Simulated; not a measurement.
Geometry relaxation of SiC (part 2 of 2)

SiC (P6₃mc, 12 atoms in the cell); DFT, PBE, plane waves, PAW, no spin polarisation; cutoff 240 eV, 12×12×2 k-mesh, fixed occupations. The structure derives from an entry of the Crystallography Open Database. The settings are looser than a standard set-up, so the numbers are not reference values.

Geometry of the input (Å; fractional positions):
```
3.1053  0.0000  0.0000
-1.5527  2.6893  0.0000
0.0000  0.0000  15.2417
Si 0.0000  0.0000  0.1250
Si 0.0000  0.0000  0.6250
Si 0.3333  0.6667  0.2918
Si 0.6667  0.3333  0.7918
Si 0.3333  0.6667  0.9583
Si 0.6667  0.3333  0.4583
C  0.0000  0.0000  -0.0003
C  0.0000  0.0000  0.4997
C  0.3333  0.6667  0.1669
C  0.6667  0.3333  0.6669
C  0.3333  0.6667  0.8333
C  0.6667  0.3333  0.3333
```

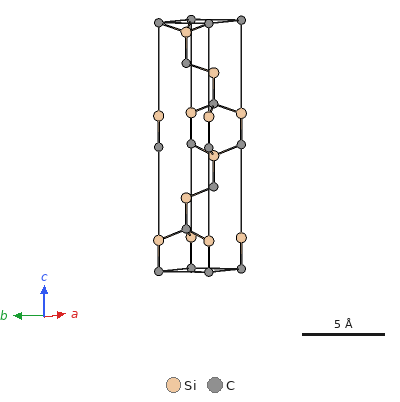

The geometry at step 3 of the log (ball-and-stick view of the cell of the calculation, seen at an oblique angle).

The program's output, continued:
```
relax step   5: F+E_penalty+E_count = -5319.01115314 eV  Δ(F+E_penalty+E_count) = +1.149e-4 eV  max|allowed force component| = 3.394e-5 eV/Å  Δτ_max = 0.0000 Å  P = +0.000 GPa  Ω = 127.293 Å³  energy of the carried Pulay correction = -1.156e-4 eV  (6 SCF iters, dr2 threshold 1.38e-9 eV, accepted)
iter 1 solved again at ethr=4.89e-8 eV; its pass at ethr=3.10e-3 eV (dr2=2.35e-5 eV) is discarded
SCF iter   1: F=—  HF=-5319.011109 eV  |F-HF|=—  |Δ(HF+E_count)|=         —  Δρ=1.96e-5  dr2=3.04e-7  ethr=4.89e-8  ⟨swp⟩=3.0  Hψ=8959  notcnv=0  defer=380
SCF iter   2: F=—  HF=-5319.011153 eV  |F-HF|=—  |Δ(HF+E_count)|=   4.43e-5  Δρ=1.50e-5  dr2=4.58e-7  ethr=6.33e-10  ⟨swp⟩=3.5  Hψ=2844  notcnv=0  defer=344
SCF iter   3: F=—  HF=-5319.011153 eV  |F-HF|=—  |Δ(HF+E_count)|=   9.25e-8  Δρ=7.73e-6  dr2=4.03e-8  ethr=6.33e-10  ⟨swp⟩=2.1  Hψ=1653  notcnv=0  defer=344
SCF iter   4: F=—  HF=-5319.011153 eV  |F-HF|=—  |Δ(HF+E_count)|=  8.74e-10  Δρ=6.12e-6  dr2=3.08e-8  ethr=8.39e-11  ⟨swp⟩=1.3  Hψ=1309  notcnv=0  defer=344
SCF iter   5: F=—  HF=-5319.011153 eV  |F-HF|=—  |Δ(HF+E_count)|=   1.83e-9  Δρ=4.61e-6  dr2=1.67e-8  ethr=6.42e-11  ⟨swp⟩=1.0  Hψ=1112  notcnv=0  defer=344
SCF iter   6: F=—  HF=-5319.011153 eV  |F-HF|=—  |Δ(HF+E_count)|=  6.87e-10  Δρ=3.61e-6  dr2=1.03e-8  ethr=3.48e-11  ⟨swp⟩=1.0  Hψ=1112  notcnv=0  defer=344
SCF iter   7: F=—  HF=-5319.011153 eV  |F-HF|=—  |Δ(HF+E_count)|=  5.44e-10  Δρ=2.49e-6  dr2=4.79e-9  ethr=2.15e-11  ⟨swp⟩=1.0  Hψ=1112  notcnv=0  defer=344
SCF iter   8: F=—  HF=-5319.011153 eV  |F-HF|=—  |Δ(HF+E_count)|=  1.61e-10  Δρ=1.88e-6  dr2=2.78e-9  ethr=9.97e-12  ⟨swp⟩=1.0  Hψ=1112  notcnv=0  defer=344
SCF iter   9: F=—  HF=-5319.011153 eV  |F-HF|=—  |Δ(HF+E_count)|=  1.28e-10  Δρ=1.31e-6  dr2=1.33e-9  ethr=5.80e-12  ⟨swp⟩=1.0  Hψ=1112  notcnv=0  defer=344
SCF iter  10: F=-5319.011153 eV  HF=-5319.011153 eV  |F-HF|=1.82e-12  |Δ(HF+E_count)|=  1.14e-10  Δρ=8.69e-9  dr2=8.81e-14  ethr=1.00e-12  ⟨swp⟩=13.2  Hψ=9924  notcnv=0
SCF 6 converged in 10 iterations: F = -5319.011153 eV  dr2 = 8.81e-14
relax step   6: F+E_penalty+E_count = -5319.01115314 eV  Δ(F+E_penalty+E_count) = -6.094e-11 eV  max|allowed force component| = 3.757e-5 eV/Å  Δτ_max = 0.0000 Å  P = +0.000 GPa  Ω = 127.293 Å³  stress off target by 4.56e-3 GPa  SCF on the basis re-selected at this cell (its energy is not comparable with the rows above)  (10 SCF iters)
basis re-selected at this cell: Δ(F+E_penalty+E_count) = -6.094e-11 eV, ΔP = +0.000 GPa vs the last step (what re-selecting the basis moved, of the pressure what is left beyond the Pulay correction that the steps carried, after the strain that the cell walked since its last selection, with what the two solves' SCF thresholds leave and, on support functions, any second-order correction that the steps lacked; it is no measure of the basis error at this ecutwfc). This SCF's stress stands 4.56e-3 GPa from its target on what of the cell is left free (relax.cell.stress_tol is 1.00e-2 GPa) and its largest allowed force component is 3.76e-5 eV/Å (relax.f_tol is 1.00e-3 eV/Å): within both
SCF converged after 10 iterations
Free energy (F): -5319.011153 eV
Harris-Foulkes:  -5319.011153 eV  (|F-HF|=1.82e-12)
Internal energy: -5319.011153 eV  (E = F + TS)
E sigma→0 (E₀):  -5319.011153 eV
Fermi energy:    9.309518 eV
--- Per-component energies (eV) ---
  E_band       = 160.943175
  E_kinetic    = 809.701102
  E_local      = -622.953991  (includes V_loc(G=0)·N_el)
  E_nonlocal   = 297.211800
  E_hartree    = 191.499252
  E_xc         = -633.403491
  E_vxc        = -656.699558  (∫ρ·V_xc dr)
  E_paw        = -3667.355037  (= ΣΔE_a)
  E_vpaw       = -49.316227  (= ΣTr[D̂ρ^β])
  E_aug_tail   = 0.001544  (compensation charges beyond the density's cutoff)
  E_ewald      = -1693.712332
  E_smearing   = -0.000000  (= −TS)
  E_closure    = 0.000000  (closes the sum)
  Σ components = -5319.011153   (vs F -5319.011153, Δ=0.00e0)
--- Forces (eV/Å), atoms counted from 1 ---
  atom   1  Si     0.00000000    -0.00000000    -0.00000294
  atom   2  Si     0.00000000     0.00000000    -0.00000294
  atom   3  Si     0.00000000    -0.00000000    -0.00001776
  atom   4  Si     0.00000000     0.00000000    -0.00001776
  atom   5  Si     0.00000000     0.00000000     0.00003805
  atom   6  Si    -0.00000000    -0.00000000     0.00003805
  atom   7  C      0.00000000     0.00000000     0.00000780
  atom   8  C      0.00000000    -0.00000000     0.00000780
  atom   9  C     -0.00000000     0.00000000     0.00001790
  atom  10  C     -0.00000000    -0.00000000     0.00001790
  atom  11  C     -0.00000000     0.00000000    -0.00003648
  atom  12  C     -0.00000000     0.00000000    -0.00003648
  max |Σ_I F_I| component: 1.31e-5 eV/Å
--- Stress (GPa, compression-positive) ---
        0.002791       0.000000      -0.000000
        0.000000       0.002791      -0.000000
       -0.000000      -0.000000      -0.004560
  P = ⅓ Tr σ = 0.0003 GPa (0.003 kbar)
--- Band table (eV; the first three rows and the last of 38) ---
  k-point 0: bands = ["-6.0940", "-5.5815", "-5.5486", "-4.0931", "-4.0648", "-2.6476", "0.7679", "3.0412", "3.0808", "6.8432", "6.8538", "8.1440", "8.1440", "8.3381", "8.3381", "8.4568", "8.4568", "8.9267", "8.9267", "9.0068", "9.0068", "9.2516", "9.3095", "9.3095", "14.1408", "14.3180", "14.7051", "15.1083", "15.2260", "15.6279", "16.0584", "16.0584", "16.2930", "16.2930", "16.4601", "16.5881"]
  k-point 1: bands = ["-5.9607", "-5.9607", "-4.9240", "-4.9240", "-3.1550", "-3.1550", "1.5076", "1.5076", "4.9149", "4.9149", "8.2323", "8.2323", "8.2323", "8.2323", "8.4911", "8.4911", "8.6688", "8.6688", "8.6688", "8.6688", "9.2102", "9.2102", "9.2102", "9.2102", "14.2121", "14.2121", "14.9467", "14.9467", "15.5042", "15.5042", "16.1550", "16.1550", "16.1550", "16.1550", "16.4590", "16.4590"]
  k-point 2: bands = ["-5.9754", "-5.4647", "-5.4314", "-3.9817", "-3.9536", "-2.5473", "0.8825", "3.1182", "3.1579", "6.7857", "6.8081", "7.4794", "7.7485", "7.8458", "7.9229", "8.1810", "8.2547", "8.4594", "8.5406", "8.8249", "8.8331", "8.8973", "9.1753", "9.2533", "14.5063", "14.6977", "14.9590", "15.3784", "15.4454", "15.7121", "15.8487", "15.9653", "16.3012", "16.3198", "16.4788", "16.4855"]
  k-point 37: bands = ["-1.6960", "-1.6960", "-1.5718", "-1.5718", "-1.5369", "-1.5369", "1.8524", "1.8524", "2.0179", "2.0179", "2.4044", "2.4044", "3.5407", "3.5407", "4.0789", "4.0789", "4.5077", "4.5077", "6.2773", "6.2773", "6.6861", "6.6861", "7.0506", "7.0506", "12.9283", "12.9283", "13.5643", "13.5643", "14.6157", "14.6157", "16.5479", "16.5479", "17.6891", "17.6891", "18.3536", "18.3536"]
--- Relaxed structure (4 steps of the walk, 4 accepted, 2 SCFs on fresh bases) ---
  F+E_penalty+E_count = -5319.01115314 eV   max|allowed force component| = 3.757e-5 eV/Å   (the final SCF, on the basis selected at the relaxed cell)
  cell:  # Å, volume = 127.2928 Å³
    - [3.1054087684951504, 0.0, -4.953871295810511e-35]
    - [-1.5527043842475752, 2.6893628826517486, -4.3873497748954443e-35]
    - [-2.431462980177201e-34, -3.890340768283522e-34, 15.2417815563553]
  atoms:
    - { symbol: Si, position: [4.6843239925350254e-35, -7.957149382979766e-36, 0.12503012596145333] }
    - { symbol: Si, position: [-5.375346827477205e-35, -4.376432160638873e-35, 0.6250301259614531] }
    - { symbol: Si, position: [0.3333333333333333, 0.6666666666666666, 0.29180256064561266] }
    - { symbol: Si, position: [0.6666666666666666, 0.3333333333333333, 0.7918025606456126] }
    - { symbol: Si, position: [0.3333333333333333, 0.6666666666666666, 0.9582800400374837] }
    - { symbol: Si, position: [0.6666666666666666, 0.3333333333333333, 0.4582800400374837] }
    - { symbol: C, position: [1.231974312862594e-34, 5.172147098936852e-35, -0.00029650913490107195] }
    - { symbol: C, position: [-1.5392170325845955e-34, 3.9785746914899e-36, 0.4997034908650989] }
    - { symbol: C, position: [0.3333333333333333, 0.6666666666666666, 0.1668704553880704] }
    - { symbol: C, position: [0.6666666666666666, 0.3333333333333333, 0.6668704553880703] }
    - { symbol: C, position: [0.3333333333333333, 0.6666666666666666, 0.8333133271022808] }
    - { symbol: C, position: [0.6666666666666666, 0.3333333333333333, 0.33331332710228084] }
```

Trajectory as extended XYZ (Å, eV, eV/Å), 6 frames, from step=1 to step=6:
```
12
Lattice="3.1053 0.0000 0.0000 -1.5527 2.6893 0.0000 0.0000 0.0000 15.2417" Properties=species:S:1:pos:R:3:forces:R:3 step=1 energy=-5319.01186 pressure_GPa=0.01
Si    0.0000    0.0000    1.9057    0.0000   0.0000  -0.0039
Si    0.0000    0.0000    9.5266    0.0000   0.0000  -0.0039
Si    0.0000    1.7929    4.4476    0.0000   0.0000  -0.0015
Si    1.5527    0.8964   12.0684    0.0000   0.0000  -0.0015
Si    0.0000    1.7929   14.6058    0.0000   0.0000  -0.0007
Si    1.5527    0.8964    6.9850    0.0000   0.0000  -0.0007
C     0.0000    0.0000   -0.0046    0.0000   0.0000   0.0024
C     0.0000    0.0000    7.6163    0.0000   0.0000   0.0024
C     0.0000    1.7929    2.5432    0.0000   0.0000   0.0046
C     1.5527    0.8964   10.1641    0.0000   0.0000   0.0046
C     0.0000    1.7929   12.7011    0.0000   0.0000  -0.0008
C     1.5527    0.8964    5.0803    0.0000   0.0000  -0.0008
12
Lattice="3.1053 0.0000 0.0000 -1.5526 2.6892 0.0000 0.0000 0.0000 15.2429" Properties=species:S:1:pos:R:3:forces:R:3 step=2 energy=-5319.01150 pressure_GPa=0.00
Si    0.0000    0.0000    1.9058    0.0000   0.0000  -0.0008
Si    0.0000    0.0000    9.5272    0.0000   0.0000  -0.0008
Si    0.0000    1.7928    4.4479    0.0000   0.0000  -0.0007
Si    1.5526    0.8964   12.0693    0.0000   0.0000  -0.0007
Si    0.0000    1.7928   14.6069    0.0000   0.0000   0.0005
Si    1.5526    0.8964    6.9855    0.0000   0.0000   0.0005
C     0.0000    0.0000   -0.0045    0.0000   0.0000   0.0008
C     0.0000    0.0000    7.6169    0.0000   0.0000   0.0008
C     0.0000    1.7928    2.5436    0.0000   0.0000   0.0012
C     1.5526    0.8964   10.1650    0.0000   0.0000   0.0012
C     0.0000    1.7928   12.7021    0.0000   0.0000  -0.0009
C     1.5526    0.8964    5.0807    0.0000   0.0000  -0.0009
12
Lattice="3.1053 0.0000 0.0000 -1.5527 2.6893 0.0000 0.0000 0.0000 15.2424" Properties=species:S:1:pos:R:3:forces:R:3 step=3 energy=-5319.01127 pressure_GPa=-0.00
Si    0.0000    0.0000    1.9058    0.0000   0.0000  -0.0005
Si    0.0000    0.0000    9.5270    0.0000   0.0000  -0.0005
Si    0.0000    1.7929    4.4478    0.0000   0.0000  -0.0003
Si    1.5527    0.8964   12.0690    0.0000   0.0000  -0.0003
Si    0.0000    1.7929   14.6065    0.0000   0.0000  -0.0001
Si    1.5527    0.8964    6.9853    0.0000   0.0000  -0.0001
C     0.0000    0.0000   -0.0045    0.0000   0.0000   0.0004
C     0.0000    0.0000    7.6167    0.0000   0.0000   0.0004
C     0.0000    1.7929    2.5435    0.0000   0.0000   0.0005
C     1.5527    0.8964   10.1647    0.0000   0.0000   0.0005
C     0.0000    1.7929   12.7018    0.0000   0.0000  -0.0001
C     1.5527    0.8964    5.0805    0.0000   0.0000  -0.0001
12
Lattice="3.1053 0.0000 0.0000 -1.5527 2.6893 0.0000 0.0000 0.0000 15.2424" Properties=species:S:1:pos:R:3:forces:R:3 step=4 energy=-5319.01127 pressure_GPa=0.00
Si    0.0000    0.0000    1.9058    0.0000   0.0000  -0.0005
Si    0.0000    0.0000    9.5270    0.0000   0.0000  -0.0005
Si    0.0000    1.7929    4.4478    0.0000   0.0000  -0.0003
Si    1.5527    0.8964   12.0690    0.0000   0.0000  -0.0003
Si    0.0000    1.7929   14.6065    0.0000   0.0000  -0.0001
Si    1.5527    0.8964    6.9853    0.0000   0.0000  -0.0001
C     0.0000    0.0000   -0.0045    0.0000   0.0000   0.0004
C     0.0000    0.0000    7.6167    0.0000   0.0000   0.0004
C     0.0000    1.7929    2.5435    0.0000   0.0000   0.0005
C     1.5527    0.8964   10.1647    0.0000   0.0000   0.0005
C     0.0000    1.7929   12.7018    0.0000   0.0000  -0.0001
C     1.5527    0.8964    5.0805    0.0000   0.0000  -0.0001
12
Lattice="3.1054 0.0000 0.0000 -1.5527 2.6894 0.0000 0.0000 0.0000 15.2418" Properties=species:S:1:pos:R:3:forces:R:3 step=5 energy=-5319.01115 pressure_GPa=0.00
Si    0.0000    0.0000    1.9057    0.0000   0.0000   0.0000
Si    0.0000    0.0000    9.5266    0.0000   0.0000   0.0000
Si    0.0000    1.7929    4.4476    0.0000   0.0000   0.0000
Si    1.5527    0.8965   12.0685    0.0000   0.0000   0.0000
Si    0.0000    1.7929   14.6059    0.0000   0.0000   0.0000
Si    1.5527    0.8965    6.9850    0.0000   0.0000   0.0000
C     0.0000    0.0000   -0.0045    0.0000   0.0000   0.0000
C     0.0000    0.0000    7.6164    0.0000   0.0000   0.0000
C     0.0000    1.7929    2.5434    0.0000   0.0000   0.0000
C     1.5527    0.8965   10.1643    0.0000   0.0000   0.0000
C     0.0000    1.7929   12.7012    0.0000   0.0000   0.0000
C     1.5527    0.8965    5.0803    0.0000   0.0000   0.0000
12
Lattice="3.1054 0.0000 0.0000 -1.5527 2.6894 0.0000 0.0000 0.0000 15.2418" Properties=species:S:1:pos:R:3:forces:R:3 step=6 energy=-5319.01115 pressure_GPa=0.00
Si    0.0000    0.0000    1.9057    0.0000   0.0000   0.0000
Si    0.0000    0.0000    9.5266    0.0000   0.0000   0.0000
Si    0.0000    1.7929    4.4476    0.0000   0.0000   0.0000
Si    1.5527    0.8965   12.0685    0.0000   0.0000   0.0000
Si    0.0000    1.7929   14.6059    0.0000   0.0000   0.0000
Si    1.5527    0.8965    6.9850    0.0000   0.0000   0.0000
C     0.0000    0.0000   -0.0045    0.0000   0.0000   0.0000
C     0.0000    0.0000    7.6164    0.0000   0.0000   0.0000
C     0.0000    1.7929    2.5434    0.0000   0.0000   0.0000
C     1.5527    0.8965   10.1643    0.0000   0.0000   0.0000
C     0.0000    1.7929   12.7012    0.0000   0.0000   0.0000
C     1.5527    0.8965    5.0803    0.0000   0.0000   0.0000
```

Results in brief:

- outcome: converged
- space group (tolerance 0.01 Å): P6₃mc (186)
- electrons treated: 48
- free energy: −5319.0112 eV
- Fermi energy: 9.310 eV
- gap on the k-point mesh: 1.96 eV
- pressure: 0.00 GPa
- final volume: 127.29 Å³
- largest force (length of the vector) at the end: under 0.001 eV/Å
- final cell: a = 3.105 Å, b = 3.105 Å, c = 15.242 Å, α = 90.00°, β = 90.00°, γ = 120.00°
- hardware: 1 thread of Intel Xeon (Granite Rapids), 64 GiB of memory available, shared host
- wall time: 28 s
- peak memory: 0.4 GiB

Notes:

Settings noted for this run: cell and atoms relaxed tightly for response. These settings are looser than, or depart from, a standard set-up, so the numbers are not reference values for this system. The program warns: the cutoff is below the recommended one.
